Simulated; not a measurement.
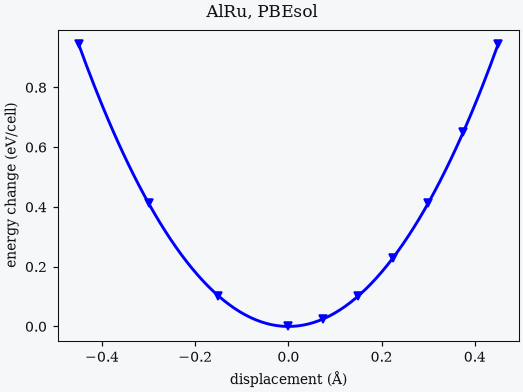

The plot gives the computed energy change against displacement for AlRu, space group Pm-3m (No. 221).

Structure:
```
CELL_PARAMETERS angstrom
-2.97641 2.97641 2.97641
2.97641 -2.97641 2.97641
2.97641 2.97641 -2.97641
ATOMIC_POSITIONS crystal
Al 0.50000 0.50000 0.00000
Al 0.00000 0.00000 0.00000
Al 0.00000 0.50000 0.50000
Al 0.50000 0.00000 0.50000
Ru 0.50000 0.50000 0.50000
Ru 0.00000 0.00000 0.50000
Ru 0.00000 0.50000 0.00000
Ru 0.50000 0.00000 0.00000
```

Computed with an electronic-structure code: one atom of a crystal moved along a line, all else fixed, by plane-wave density functional theory with PAW datasets, free energies less that of the undisturbed cell, pressure positive in compression; scalar-relativistic. Level: PBEsol, no spin polarisation.

wave cutoff 420 eV; k mesh 14×14×14; occupations Gaussian; smearing width 0.15 eV; k shift (0, 0, 0) (mesh steps); start relaxed; moved atom 1; direction (0, 1, 0) (Cartesian unit vector).

The points at displacement −0.3, 0.15 and 0.45 follow from computed ones by symmetry.

From this curve and the settings, what does the calculation give for the force along the direction (sum over moved atoms) and pressure at the same points?

The force along the direction (sum over moved atoms) falls from 4.33 eV/Å at displacement −0.450 Å to −4.33 eV/Å at 0.450 Å, and changes sign near 0.00 Å. The pressure goes from 4.388 GPa at displacement −0.450 Å to 4.388 GPa at 0.450 Å, not monotonically, with a low of −0.017 GPa at 0.000 Å.

```json
{"displacement (Å)": "-0.450", "force along the direction (sum over moved atoms) (eV/Å)": "4.33", "pressure (GPa)": "4.388"}
{"displacement (Å)": "-0.300", "force along the direction (sum over moved atoms) (eV/Å)": "2.79", "pressure (GPa)": "1.966"}
{"displacement (Å)": "-0.150", "force along the direction (sum over moved atoms) (eV/Å)": "1.37", "pressure (GPa)": "0.482"}
{"displacement (Å)": "0.000", "force along the direction (sum over moved atoms) (eV/Å)": "0.00", "pressure (GPa)": "-0.017"}
{"displacement (Å)": "0.075", "force along the direction (sum over moved atoms) (eV/Å)": "-0.68", "pressure (GPa)": "0.108"}
{"displacement (Å)": "0.150", "force along the direction (sum over moved atoms) (eV/Å)": "-1.37", "pressure (GPa)": "0.482"}
{"displacement (Å)": "0.225", "force along the direction (sum over moved atoms) (eV/Å)": "-2.07", "pressure (GPa)": "1.103"}
{"displacement (Å)": "0.300", "force along the direction (sum over moved atoms) (eV/Å)": "-2.79", "pressure (GPa)": "1.966"}
{"displacement (Å)": "0.375", "force along the direction (sum over moved atoms) (eV/Å)": "-3.54", "pressure (GPa)": "3.064"}
{"displacement (Å)": "0.450", "force along the direction (sum over moved atoms) (eV/Å)": "-4.33", "pressure (GPa)": "4.388"}
```

Timing: 7 of the runs behind this (PBEsol single point; inputs of 8 atoms) needed 12 to 47 s of wall time each (median 33 s), on one thread of AMD EPYC 9R45 (Zen 5). Launch command: `dft run input.yaml --threads 1 --pin off --max-ram 2560MiB --backend cpu --events-out ev --progress --plain --runs-dir out`. The hosts were shared, so the times are rough. The program was a development build.
